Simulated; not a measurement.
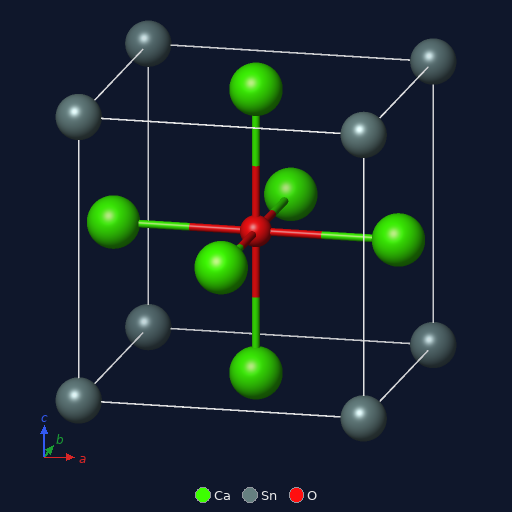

System: Ca₃SnO, space group Pm-3m (No. 221). The picture shows the cell.

Structure:
```yaml
crystal:
  lattice:
    - [4.84374, 0.00000, 0.00000]
    - [0.00000, 4.84374, 0.00000]
    - [0.00000, 0.00000, 4.84374]
  atoms:
    - { symbol: Ca, position: [0.00000, 0.50000, 0.50000] }
    - { symbol: Ca, position: [0.50000, 0.00000, 0.50000] }
    - { symbol: Ca, position: [0.50000, 0.50000, 0.00000] }
    - { symbol: Sn, position: [0.00000, 0.00000, 0.00000] }
    - { symbol: O, position: [0.50000, 0.50000, 0.50000] }
```

Method: harmonic phonon frequencies at the irreducible points of a q mesh with atoms at rest in the given cell, q in fractions of the reciprocal cell vectors, no long-range term at q = 0, imaginary frequencies are negative, the first points where there are many; plane waves with PAW datasets. Level: PBE, no spin polarisation.

```json
{"setting": "wave cutoff", "value": "420 eV"}
{"setting": "k mesh", "value": "8×8×8"}
{"setting": "occupations", "value": "Fermi–Dirac"}
{"setting": "smearing width", "value": "0.15 eV"}
{"setting": "pressure", "value": "0 GPa"}
{"setting": "phonon method", "value": "linear response"}
{"setting": "q mesh", "value": "2×2×2"}
```

Predict the phonon frequencies at several wave vectors (in fractions of the reciprocal vectors of the given cell).

No frequency is imaginary, so the structure is stable to these displacements at the wave vectors computed. The highest mode among the wave vectors computed lies at 370.8 cm⁻¹, at (0 0 −0.5).

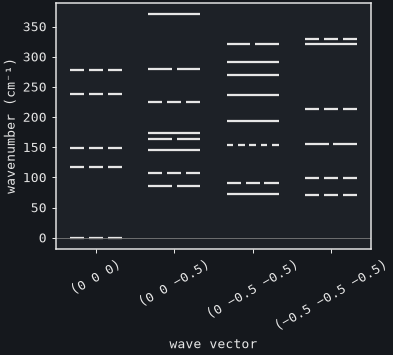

Imaginary frequencies are drawn as negative.

Note: metal sensitive to the k mesh; unresolved pair at count.

The PBE phonon run behind this took 8.8 min on one thread of Intel Xeon 6975P-C (Granite Rapids), with a peak memory of 1.5 GiB. Launch command: `dft run input.yaml --threads 1 --pin off --max-ram 2560MiB --backend cpu --events-out ev --progress --plain --runs-dir out`. The host was shared with other jobs. The program was a development build.
